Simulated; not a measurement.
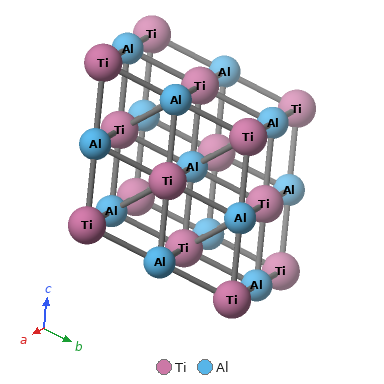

System: TiAl, space group Pm-3m (No. 221). The picture shows the cell.

Structure:
```yaml
crystal:
  lattice:
    - [-3.17135, 3.17135, 3.17135]
    - [3.17135, -3.17135, 3.17135]
    - [3.17135, 3.17135, -3.17135]
  atoms:
    - { symbol: Ti, position: [0.50000, 0.00000, 0.50000] }
    - { symbol: Ti, position: [0.00000, 0.50000, 0.50000] }
    - { symbol: Ti, position: [0.00000, 0.00000, 0.00000] }
    - { symbol: Ti, position: [0.50000, 0.50000, 0.00000] }
    - { symbol: Al, position: [0.50000, 0.50000, 0.50000] }
    - { symbol: Al, position: [0.00000, 0.00000, 0.50000] }
    - { symbol: Al, position: [0.00000, 0.50000, 0.00000] }
    - { symbol: Al, position: [0.50000, 0.00000, 0.00000] }
```

Computed with an electronic-structure code: one atom of a crystal moved along a line, all else fixed, by plane-wave density functional theory with PAW datasets, free energies less that of the undisturbed cell, pressure positive in compression; scalar-relativistic. Level: r2SCAN, no spin polarisation.

- wave cutoff: 500 eV
- k mesh: 14×14×14
- occupations: Gaussian
- smearing width: 0.15 eV
- k shift: (0, 0, 0) (mesh steps)
- start: relaxed
- moved atom: 5
- direction: (0, 0, 1) (Cartesian unit vector)

The points at displacement −0.3, 0.15 and 0.45 follow from computed ones by symmetry.

Describe the result: the energy change, force along the direction (sum over moved atoms) and pressure against displacement. The displacement takes the values −0.450, −0.300, −0.150, 0.000, 0.150, 0.300, 0.375, 0.450 Å.

The energy rises on both sides of the starting structure, which is therefore the lowest of these points. The energy change is 0.6998 eV/cell at displacement −0.450 Å and 0.6998 eV/cell at 0.450 Å; the lowest computed point is at displacement 0.000 Å (0.0000 eV/cell). The force along the direction (sum over moved atoms) falls from 2.99 eV/Å at displacement −0.450 Å to −2.99 eV/Å at 0.450 Å, and changes sign near 0.00 Å. The pressure goes from 2.369 GPa at displacement −0.450 Å to 2.369 GPa at 0.450 Å, not monotonically, with a low of 0.055 GPa at 0.000 Å. The harmonic force constant k (E = k x²/2 near the start) is 7.33 eV/Å².

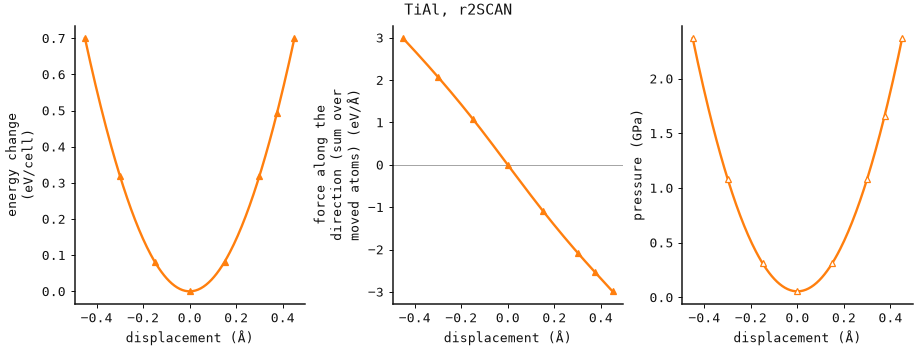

Run times: 5 of the runs behind this (r2SCAN single point; inputs of 8 atoms) took 69 s to 1.9 min of wall time each (median 1.8 min), on 1 to 2 threads of Intel Xeon Platinum 8488C (Sapphire Rapids) or Intel Xeon at 2.5 GHz (Skylake/Cascade Lake). Launch command of the longest: `dft run input.yaml --threads 1 --pin off --max-ram 2560MiB --backend cpu --events-out ev --progress --plain --runs-dir out`. The hosts were shared, and the program was a development build.
